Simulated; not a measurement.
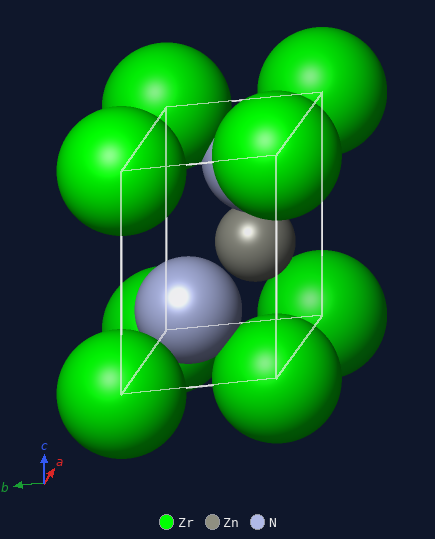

View from a general direction, drawn as a space-filling model. The edges of the conventional unit cell are marked.

ZrZnN2, space group P3m1 (No. 156), a = 3.45 Å, b = 3.45 Å, c = 5.28 Å, α = 90.00°, β = 90.00°, γ = 120.00°.

Theory: DFT PBE, scalar-relativistic, plane waves, PAW. Numerical settings: a 420 eV plane-wave basis, a 9×9×6 k-point grid, Gaussian smearing of 0.05 eV, no spin polarisation.

What is the band gap, if any?

Answer. A semiconductor at this level, with a gap of 1.98 eV on the k-mesh (the true edges may lie between mesh points, so the gap can be somewhat smaller).

Under what pressure is the structure?

Answer. The computed pressure is -13.6 GPa (stretched: it would shrink). The stress isn't hydrostatic: its largest component is 18.2 GPa in size.

The initial geometry was a structure listed in the Materials Project. The cell was then strained or its atoms displaced on purpose. An electronic-structure calculation with the program was run on it.

At this level of theory the cell isn't at rest (stretched, at -14 GPa and forces up to 0.9 eV/Å), so its distances can differ from those at equilibrium, the more so the softer the solid.

The PBE single point behind this (4 atoms in its input) took 7.8 s (wall time) on one thread (processor not recorded). The command was `dft run input.yaml --threads 1 --pin off --max-ram 1228MiB --backend cpu --events-out ev --progress --plain --runs-dir out`. The program was a development build.
